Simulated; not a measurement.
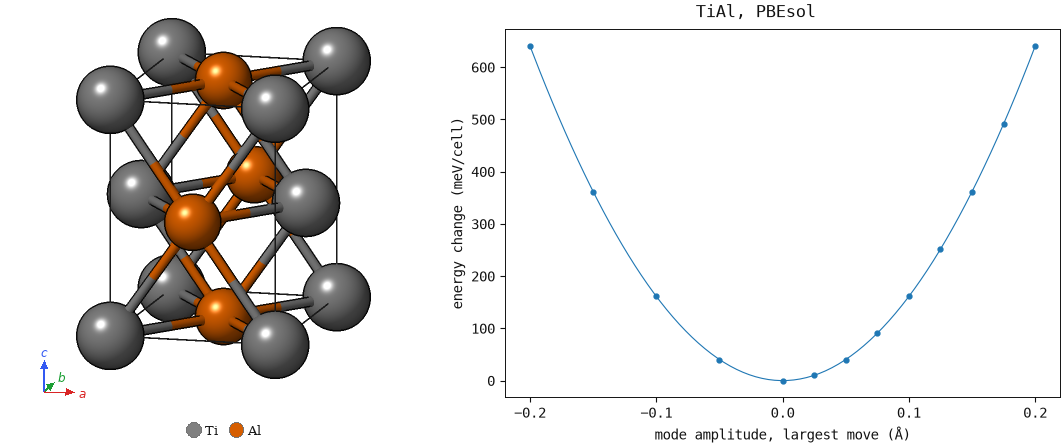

The picture above shows the energy change against mode amplitude for TiAl, space group Pm-3m (No. 221). The cell is drawn beside the plot.

Cell as given: a = 3.156 Å, b = 4.464 Å, c = 4.464 Å, α = 90.00°, β = 90.00°, γ = 90.00°; 4 atoms.

Method: a normal mode of the cell frozen into a crystal at growing amplitude, by plane-wave density functional theory with PAW datasets, free energies less that of the undisturbed cell; scalar-relativistic. Level: PBEsol, no spin polarisation.

wave cutoff 420 eV; k mesh 20×14×14; occupations Gaussian; smearing width 0.15 eV; k shift (0, 0, 0) (mesh steps); start relaxed.

The points at mode amplitude −0.15, −0.05, 0.1 and 0.2 follow from computed ones by symmetry.

Tabulate the plotted points.

```json
{"mode amplitude, largest move (Å)": "-0.200", "energy change (meV/cell)": "640.2"}
{"mode amplitude, largest move (Å)": "-0.150", "energy change (meV/cell)": "361.8"}
{"mode amplitude, largest move (Å)": "-0.100", "energy change (meV/cell)": "161.2"}
{"mode amplitude, largest move (Å)": "-0.050", "energy change (meV/cell)": "40.4"}
{"mode amplitude, largest move (Å)": "0.000", "energy change (meV/cell)": "0.0"}
{"mode amplitude, largest move (Å)": "0.025", "energy change (meV/cell)": "10.1"}
{"mode amplitude, largest move (Å)": "0.050", "energy change (meV/cell)": "40.4"}
{"mode amplitude, largest move (Å)": "0.075", "energy change (meV/cell)": "90.8"}
{"mode amplitude, largest move (Å)": "0.100", "energy change (meV/cell)": "161.2"}
{"mode amplitude, largest move (Å)": "0.125", "energy change (meV/cell)": "251.6"}
{"mode amplitude, largest move (Å)": "0.150", "energy change (meV/cell)": "361.8"}
{"mode amplitude, largest move (Å)": "0.175", "energy change (meV/cell)": "491.4"}
{"mode amplitude, largest move (Å)": "0.200", "energy change (meV/cell)": "640.2"}
```

Cost: 9 of the runs behind this (PBEsol single point; inputs of 4 atoms) took 4.9 to 13 s of wall time each (median 9.8 s), on 2 threads of AMD EPYC 9R45 (Zen 5). Launch command: `dft run input.yaml --threads 2 --pin off --max-ram 5120MiB --backend cpu --events-out ev --progress --plain --runs-dir out`. The hosts were shared, and the program was a development build.
